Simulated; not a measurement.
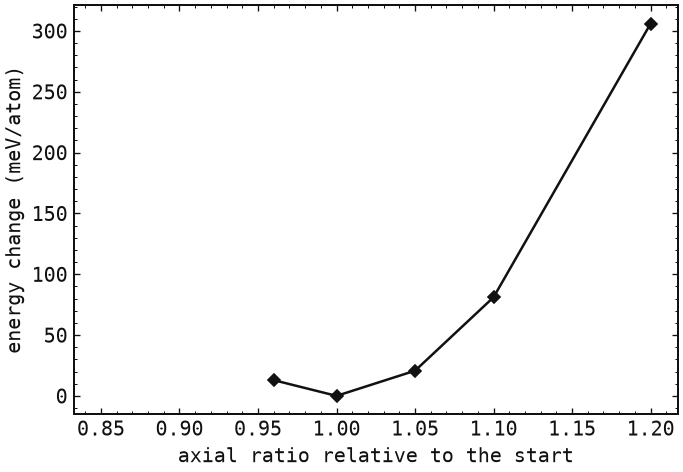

The plot gives the computed energy change against relative axial ratio for Ta, space group P6_3/mmc (No. 194).

Starting cell:
```xyz
2
Lattice="2.8880 0.0000 0.0000 -1.4440 2.5011 0.0000 0.0000 0.0000 5.1181" Properties=species:S:1:pos:R:3 pbc="T T T"
Ta    1.4440    0.8337    3.8386
Ta    0.0000    1.6674    1.2795
```

How it was computed, with an electronic-structure code: deformation of a crystal at fixed volume, lengths along the axis scaled against those across it, fractional coordinates fixed, by plane-wave density functional theory with PAW datasets, free energies less that of the undisturbed cell; scalar-relativistic. Level: r2SCAN, no spin polarisation.

```tsv
setting	value
wave cutoff	500 eV
k mesh	24×24×14
occupations	Gaussian
smearing width	0.15 eV
k shift	(0, 0, 0) (mesh steps)
start	relaxed
path	axial
axis direction	(0, 0, 1) (Cartesian unit vector)
```

The points at relative axial ratio 0.85 and 0.92 are left out of the plot. What values does the calculation give there?

```csv
axial ratio relative to the start,energy change (meV/atom)
0.85,133
0.92,48
```

Caveats: the atomic fractions, and in a volume scan the shape, are frozen while scaling, which makes layered, chain and framework solids too stiff.

Time and hardware: 7 of the runs behind this (r2SCAN single point; inputs of 2 atoms) took 45 to 59 s of wall time each (median 52 s), on one thread of Intel Xeon at 2.5 GHz (Skylake/Cascade Lake). Launch command: `dft run input.yaml --threads 1 --pin off --max-ram 2560MiB --backend cpu --events-out ev --progress --plain --runs-dir out`. The hosts were shared, so the times are rough. The program was a development build.
